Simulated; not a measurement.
# TiAl$_{3}$: a changed input and its effect

System: TiAl$_{3}$ (4 atoms in the cell).
Method of the first run: Kohn-Sham DFT of a periodic cell, LDA, built-in PAW, no spin polarisation.

The structure derives from a Materials Project entry. Text and figures count atoms from 1; the logs count them from 0 in places.

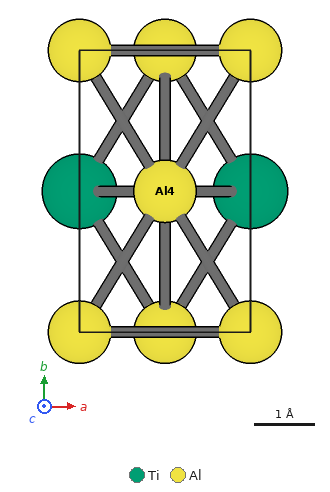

**Figure 1.** The input geometry (ball-and-stick view of the cell of the calculation, along the c axis; atoms are numbered from 1 in the order of the input). An atom can appear more than once, as a periodic image. Near neighbours in the periodic cell (some may lie outside the picture): Ti has 10 Al at 2.84 to 2.87 Å and 2 Ti at 2.86 Å; Al has 10 Al at 2.83 to 2.88 Å and 2 Ti at 2.86 Å; Al has 8 Al at 2.83 to 2.88 Å and 4 Ti at 2.84 to 2.87 Å.

### Input, the first run
```yaml
crystal:
  lattice:
    - [2.858483356, 0.0, 0.0]
    - [0.0, 4.7122666518, 0.0]
    - [0.0, 0.0, 4.9331981909]
  atoms:
    - { symbol: Ti, position: [0.0, 0.5, 0.165916] }
    - { symbol: Al, position: [0.0, 0.0, 0.8359] }
    - { symbol: Al, position: [0.5, 0.0, 0.330912] }
    - { symbol: Al, position: [0.5, 0.5, 0.667271] }
hamiltonian:
  xc: lda
  pseudopotentials: { kind: paw }
kpoints:
  mp_grid: { grid: [9, 6, 6] }
scf:
  occupations: { method: fermi_dirac, width: 0.05 }
output:
  forces: true
  stress: true
  eigenvalues: true
```

Command:
```bash
dft run input.yaml --threads 2 --pin off --max-ram 5632MiB --backend cpu --events-out ev --progress --plain --runs-dir out
```

Hardware: 2 threads of Arm Neoverse V2, 24 GiB of memory available, shared host.

### Output, shortened to warnings, some set-up lines, iterations and results (the first run)
```
Basis set: ecut = 420 eV, 1311 PW (Γ)
Symmetry: 4 space group operations
k-points: 80 of 324 (time reversal used)
Initial density: superposition of atomic densities (neutral atoms: chi_scale 0, normalization atom), corrected by the library's trained network
[...]
SCF iter   1: F=—  HF=-3989.849704 eV  |F-HF|=—  |Δ(HF+E_count)|=         —  Δρ=5.08e-3  dr2=3.19e-2  ethr=1.77e-3  ⟨swp⟩=6.1  Hψ=7267  notcnv=0
SCF iter   2: F=—  HF=-3989.845381 eV  |F-HF|=—  |Δ(HF+E_count)|=   4.32e-3  Δρ=3.00e-3  dr2=9.90e-3  ethr=1.52e-4  ⟨swp⟩=1.0  Hψ=1840  notcnv=0
SCF iter   3: F=—  HF=-3989.843146 eV  |F-HF|=—  |Δ(HF+E_count)|=   2.23e-3  Δρ=4.06e-4  dr2=1.56e-4  ethr=4.72e-5  ⟨swp⟩=2.4  Hψ=1616  notcnv=0
SCF iter   4: F=—  HF=-3989.843093 eV  |F-HF|=—  |Δ(HF+E_count)|=   5.30e-5  Δρ=9.62e-5  dr2=8.61e-6  ethr=7.42e-7  ⟨swp⟩=2.5  Hψ=1668  notcnv=0
SCF iter   5: F=—  HF=-3989.843089 eV  |F-HF|=—  |Δ(HF+E_count)|=   4.02e-6  Δρ=1.98e-5  dr2=2.22e-7  ethr=4.10e-8  ⟨swp⟩=2.4  Hψ=1695  notcnv=0
SCF iter   6: F=-3989.843089 eV  HF=-3989.843089 eV  |F-HF|=6.96e-9  |Δ(HF+E_count)|=   8.23e-8  Δρ=4.52e-6  dr2=9.04e-9  ethr=4.76e-10  ⟨swp⟩=5.0  Hψ=5081  notcnv=0
SCF 1 converged in 6 iterations: F = -3989.843089 eV  dr2 = 9.04e-9
SCF converged after 6 iterations
Free energy (F): -3989.843089 eV
Harris-Foulkes:  -3989.843089 eV  (|F-HF|=6.96e-9)
Internal energy: -3989.820621 eV  (E = F + TS)
E sigma→0 (E₀):  -3989.831855 eV
Entropy (-TS):   -0.022468 eV (-5.617 meV/atom)
Fermi energy:    8.876339 eV
--- Per-component energies (eV) ---
  E_band       = -163.950319
  E_kinetic    = 340.589429
  E_local      = -1306.676520  (includes V_loc(G=0)·N_el)
  E_nonlocal   = 45.553787
  E_hartree    = 574.986696
  E_xc         = -214.471722
  E_vxc        = -209.283511  (∫ρ·V_xc dr)
  E_paw        = -2329.168573  (= ΣΔE_a)
  E_vpaw       = -184.108187  (= ΣTr[D̂ρ^β])
  E_aug_tail   = 0.000086  (compensation charges beyond the density's cutoff)
  E_ewald      = -1101.126905
  E_core_change = 0.493100  (= ΣΔE_core)
  E_smearing   = -0.022468  (= −TS)
  E_closure    = -0.000000  (closes the sum)
  Σ components = -3989.843089   (vs F -3989.843089, Δ=0.00e0)
--- Forces (eV/Å), atoms counted from 1 ---
  atom   1  Ti     0.00000000     0.00000000    -0.06347612
  atom   2  Al     0.00000000     0.00000000     0.09382002
  atom   3  Al     0.00000000     0.00000000    -0.03641748
  atom   4  Al     0.00000000     0.00000000     0.00605013
  max |Σ_I F_I| component: 2.35e-5 eV/Å
--- Stress (GPa, compression-positive) ---
       -8.707740       0.000000       0.000000
        0.000000      -5.443820       0.000000
        0.000000       0.000000      -5.994462
  P = ⅓ Tr σ = -6.7153 GPa (-67.153 kbar)
```

The input of the second run differs as follows (lines with − go, lines with + come):
```diff
-  xc: lda
+  xc: r2scan
+  write_density: true
+  write_potential: true
+  elf: true
+  volumetric_format: npy
```

What does this change do to the results?

The total energies belong to different methods, so their difference says nothing on which is more stable or more accurate. The pressure goes from −6.72 to −4.03 GPa. The largest force goes from 0.094 to 0.033 eV/Å. The functional changes from LDA to r2SCAN. The SCF takes 7 iterations against 6. The default cutoff goes from 420 to 500 eV with the change. The plane waves at Γ go from 1311 to 1687. On the same kind of shared host the second run took about 3.5 times as long.

### Output, shortened to warnings, some set-up lines, iterations and results (the second run)
```
Basis set: ecut = 500 eV, 1687 PW (Γ), exchange–correlation on 96×144×144 points (64 copies of the dense FFT grid, shifted against one another)
Symmetry: 4 space group operations
k-points: 80 of 324 (time reversal used)
Initial density: superposition of atomic densities (neutral atoms: chi_scale 0, normalization atom), corrected by the library's trained network
[...]
SCF iter   1: F=—  HF=-4126.583670 eV  |F-HF|=—  |Δ(HF+E_count)|=         —  Δρ=1.02e-2  dr2=9.57e-2  dr2_τ=2.26e-2  ethr=1.77e-3  ⟨swp⟩=6.0  Hψ=7284  notcnv=0
SCF iter   2: F=—  HF=-4126.622077 eV  |F-HF|=—  |Δ(HF+E_count)|=   3.84e-2  Δρ=4.88e-3  dr2=2.69e-2  dr2_τ=2.47e-3  ethr=4.56e-4  ⟨swp⟩=2.7  Hψ=2960  notcnv=0
SCF iter   3: F=—  HF=-4126.619995 eV  |F-HF|=—  |Δ(HF+E_count)|=   2.08e-3  Δρ=2.48e-3  dr2=5.43e-3  dr2_τ=8.55e-5  ethr=1.28e-4  ⟨swp⟩=2.0  Hψ=1670  notcnv=0
SCF iter   4: F=—  HF=-4126.619232 eV  |F-HF|=—  |Δ(HF+E_count)|=   7.63e-4  Δρ=3.02e-4  dr2=7.47e-5  dr2_τ=4.92e-6  ethr=2.59e-5  ⟨swp⟩=2.5  Hψ=1680  notcnv=0
SCF iter   5: F=—  HF=-4126.619225 eV  |F-HF|=—  |Δ(HF+E_count)|=   7.67e-6  Δρ=8.53e-5  dr2=6.05e-6  dr2_τ=3.25e-7  ethr=3.56e-7  ⟨swp⟩=2.5  Hψ=2031  notcnv=0
SCF iter   6: F=—  HF=-4126.619224 eV  |F-HF|=—  |Δ(HF+E_count)|=   1.00e-6  Δρ=1.84e-5  dr2=2.98e-7  dr2_τ=1.41e-8  ethr=2.88e-8  ⟨swp⟩=2.4  Hψ=1654  notcnv=0
SCF iter   7: F=-4126.619224 eV  HF=-4126.619224 eV  |F-HF|=1.97e-8  |Δ(HF+E_count)|=   3.54e-8  Δρ=4.69e-6  dr2=2.40e-8  dr2_τ=9.17e-10  ethr=4.76e-10  ⟨swp⟩=8.5  Hψ=7361  …
SCF 1 converged in 7 iterations: F = -4126.619224 eV  dr2 = 2.40e-8
SCF converged after 7 iterations
Free energy (F): -4126.619224 eV
Harris-Foulkes:  -4126.619224 eV  (|F-HF|=1.97e-8)
Internal energy: -4126.598832 eV  (E = F + TS)
E sigma→0 (E₀):  -4126.609028 eV
Entropy (-TS):   -0.020392 eV (-5.098 meV/atom)
Fermi energy:    9.141413 eV
--- Per-component energies (eV) ---
  E_band       = -177.597036
  E_kinetic    = 341.294503
  E_local      = -1296.021181  (includes V_loc(G=0)·N_el)
  E_nonlocal   = 36.918867
  E_hartree    = 572.206034
  E_xc         = -202.974840
  E_vxc        = -226.044534  (∫ρ·V_xc dr)
  E_paw        = -2476.461619  (= ΣΔE_a)
  E_vpaw       = -190.891091  (= ΣTr[D̂ρ^β])
  E_aug_tail   = 0.000091  (compensation charges beyond the density's cutoff)
  E_vtau       = 12.740838  (kinetic-family band-sum trace: ∫τ·v_τ [+ j·A + Jᵃ·Aᵃ] dr)
  E_ewald      = -1101.126905
  E_core_change = -0.433781  (= ΣΔE_core)
  E_smearing   = -0.020392  (= −TS)
  E_closure    = 0.000000  (closes the sum)
  Σ components = -4126.619224   (vs F -4126.619224, Δ=0.00e0)
--- Forces (eV/Å), atoms counted from 1 ---
  atom   1  Ti     0.00000000     0.00000000    -0.01967141
  atom   2  Al     0.00000000     0.00000000     0.01463194
  atom   3  Al     0.00000000     0.00000000     0.03251366
  atom   4  Al     0.00000000     0.00000000    -0.02750566
  max |Σ_I F_I| component: 3.15e-5 eV/Å
--- Stress (GPa, compression-positive) ---
       -6.334401       0.000000       0.000000
        0.000000      -2.836800       0.000000
        0.000000       0.000000      -2.925759
  P = ⅓ Tr σ = -4.0323 GPa (-40.323 kbar)
```

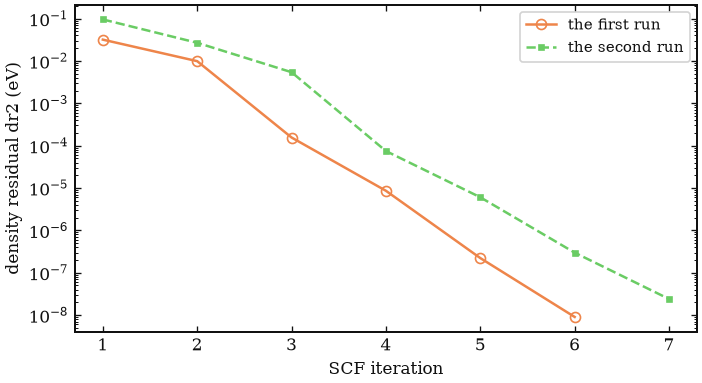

**Figure 2.** Convergence of the two runs: density residual dr2 against the SCF iteration. The first run takes 6 iterations in all, and the second run takes 7.

### The two runs side by side

| quantity | the first run | the second run |
| --- | --- | --- |
| outcome | converged | converged |
| free energy per atom (eV) | −997.4608 | −1031.6548 |
| energy per atom, smearing taken to zero (eV) | −997.4580 | −1031.6523 |
| gap on the mesh (eV) | 0.00 | 0.00 |
| pressure (GPa) | −6.72 | −4.03 |
| largest force (eV/Å) | 0.094 | 0.033 |
| SCF iterations | 6 | 7 |
| irreducible k-points | 80 | 80 |
| plane waves at Γ | 1311 | 1687 |
| wall time (shared host) | 2.8 s | 10 s |

For the first run: The cell is under a tension of 6.7 GPa at this level, so it is not at its volume of zero pressure.
